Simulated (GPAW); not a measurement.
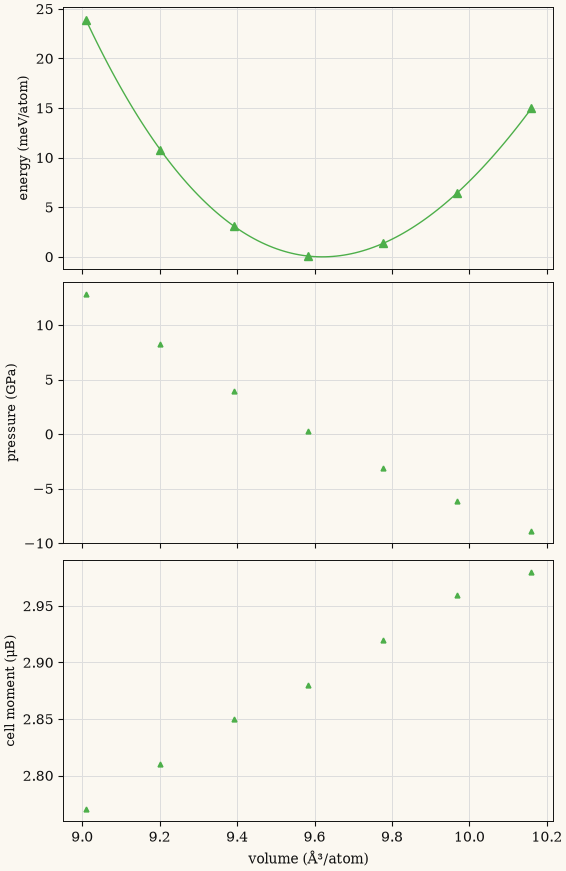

Method: PAW DFT in plane waves, on a grid or in atomic orbitals, collinear spins; energies at scaled volumes of the given cell, shape and fractions fixed, counted from the fit's minimum, third-order Birch-Murnaghan fit (GPAW 26.7.0). Level: PBE, collinear spin.

k mesh 8×8×8; occupations Fermi–Dirac; smearing width 0.05 eV; potentials GPAW PAW data sets (gpaw data 1.2.1); wave cutoff 800 eV; program settings basis pw.

The given structure:
```yaml
crystal:
  lattice:
    - [-1.50800, 1.50800, 2.10725]
    - [1.50800, -1.50800, 2.10725]
    - [1.50800, 1.50800, -2.10725]
  atoms:
    - { symbol: Co, position: [0.00000, 0.00000, 0.00000] }
    - { symbol: O, position: [0.50000, 0.50000, 0.00000] }
```

Figure. Energy, pressure and cell moment against volume for CoO, space group I4/mmm (No. 139).

A third-order Birch–Murnaghan fit gives V0 = 9.62 Å³/atom, B0 = 175 GPa and B′ = 4.6. The energy is 23.91 meV/atom at volume 9.01 Å³/atom and 14.95 meV/atom at 10.16 Å³/atom; the lowest computed point is at volume 9.58 Å³/atom (0.08 meV/atom). The pressure falls from 12.86 GPa at volume 9.01 Å³/atom to −8.92 GPa at 10.16 Å³/atom, and changes sign near 9.60 Å³/atom. The cell moment rises from 2.77 μB at volume 9.01 Å³/atom to 2.98 μB at 10.16 Å³/atom.

Limits of the calculation: the atomic fractions, and in a volume scan the shape, are frozen while scaling, which makes layered, chain and framework solids too stiff.

Input of the run:
```
from ase import Atoms
from ase.eos import EquationOfState
from ase.io import Trajectory
from ase.units import GPa
from gpaw import GPAW, PW

atoms = Atoms(['Co', 'O'],
              cell=[[-1.508, 1.508, 2.1072475377],
                    [1.508, -1.508, 2.1072475377],
                    [1.508, 1.508, -2.1072475377]],
              scaled_positions=[[0.0, 0.0, 0.0],
                                [0.5, 0.5, 0.0]],
              pbc=True)
atoms.set_initial_magnetic_moments([2.0, 0.0])

traj = Trajectory('eos.traj', 'w')
volumes, energies = [], []
for x in [0.94, 0.96, 0.98, 1.0, 1.02, 1.04, 1.06]:
    a = atoms.copy()
    a.set_cell(atoms.cell * x**(1 / 3), scale_atoms=True)
    calc = GPAW(mode=PW(800),
                xc='PBE',
                kpts={'size': (8, 8, 8), 'gamma': True},
                occupations={'name': 'fermi-dirac', 'width': 0.05},
                nbands=17,
                convergence={'density': 1e-05, 'energy': 1e-05},
                maxiter=150,
                txt=f'eos-{x:.2f}.txt')
    a.calc = calc
    energies.append(a.get_potential_energy(force_consistent=True))
    volumes.append(a.get_volume())
    p = -a.get_stress()[:3].mean() / GPa
    calc.write(f'eos-{x:.2f}.gpw')
    traj.write(a)
    print(f'{x:.2f} {volumes[-1]:10.4f} A^3 {energies[-1]:14.6f} eV {p:9.3f} GPa', flush=True)

v0, e0, B = EquationOfState(volumes, energies, eos='birchmurnaghan').fit()
print(f'V0 = {v0:.4f} A^3, E0 = {e0:.6f} eV, B0 = {B / GPa:.2f} GPa')
```

Run as:
```bash
OMP_NUM_THREADS=1 python run.py
```

Timing: the PBE equation of state behind this (2 atoms in its input) needed 5.5 min of wall time on one thread of Arm Neoverse V1. The host was shared, so the time is rough.
